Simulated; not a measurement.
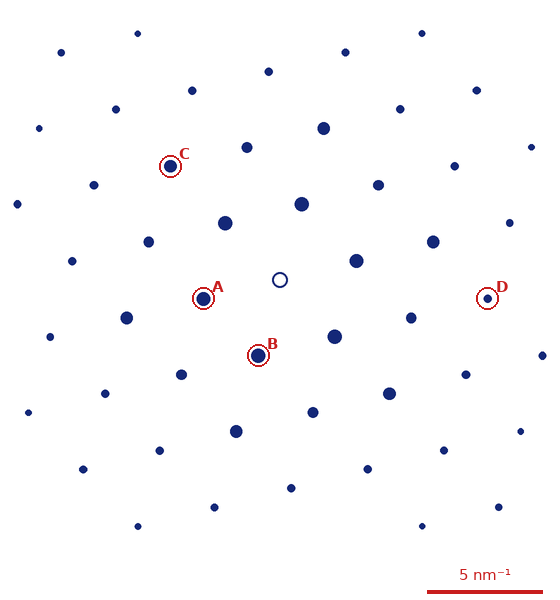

Simulated selected-area electron diffraction pattern (80 kV, kinematic approximation, thin crystal, B = 0.8 Å² for all atoms). The zone axis points towards the electron source and the pattern is seen from the source side.

SrHfO3, space group Pm-3m (No. 221), a = 4.118 Å. Structure: coordinates from a relaxation with DFT, PAW plane waves, r2scan.

Spot A is indexed 0 -1 1 and spot B 1 -1 0.

> Give hkl for C, D.

C = 2A − 2B = -2 0 2 (d = 1.456 Å). D = −3A + B = 1 2 -3 (d = 1.101 Å).

> Which zone axis is this?

The cross product of A and B is parallel to [111]; every spot obeys hu + kv + lw = 0.

> What are the spacings of A and B and the angle between them?

d(A) = 2.912 Å, d(B) = 2.912 Å, and the angle is 60.0°.

The run behind this (5 atoms in its input) needed 26 s (wall time) on 2 threads of AMD EPYC 9R14 (Zen 4). The host was shared, and the program was a development build.
